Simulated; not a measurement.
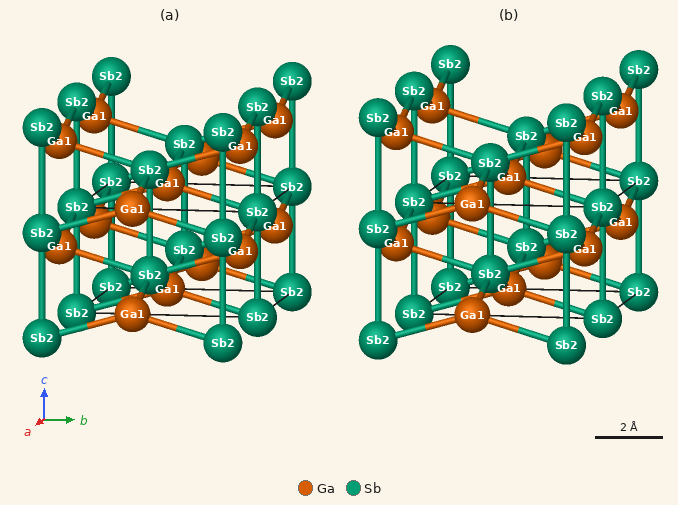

Left: a symmetric starting cell of GaSb. Right: the same structure after one change, at the same scale. The picture is a ball-and-stick view of the conventional cell (2 times the calculation's cell), repeated 2 × 1 × 2 with one cell outlined, seen slightly off an axis. Lengths and directions refer to the drawn axes.

These are results of DFT PBEsol, scalar-relativistic, plane waves, PAW, not measurements. Settings: plane-wave cutoff 420 eV; k-point mesh 16 × 16 × 16; occupations gaussian; smearing width 0.1 eV; no spin polarisation.

What was changed?

Answer. The cell is strained by +5.7 % along c and +4.2 % across it (volume +14.7 %), the atoms keeping their fractional coordinates. No relaxation follows. The starting cell wasn't computed here and needn't be at equilibrium, so the pressure needn't be due to the change alone.

And its effect?

Answer. Near-neighbour distances before and after: Sb–Sb 3.181 → 3.362 Å, Ga–Sb 2.866 → 2.989 Å. The space group stays I-4m2 (No. 119). The pressure is −7.3 GPa (not all of it need come from the change, since the unchanged cell can be under pressure at this level too). All forces vanish by symmetry.

Cost: the PBEsol single point behind this (2 atoms in its input) took 35 s (wall time) on one thread (processor not recorded). The program was a development build.
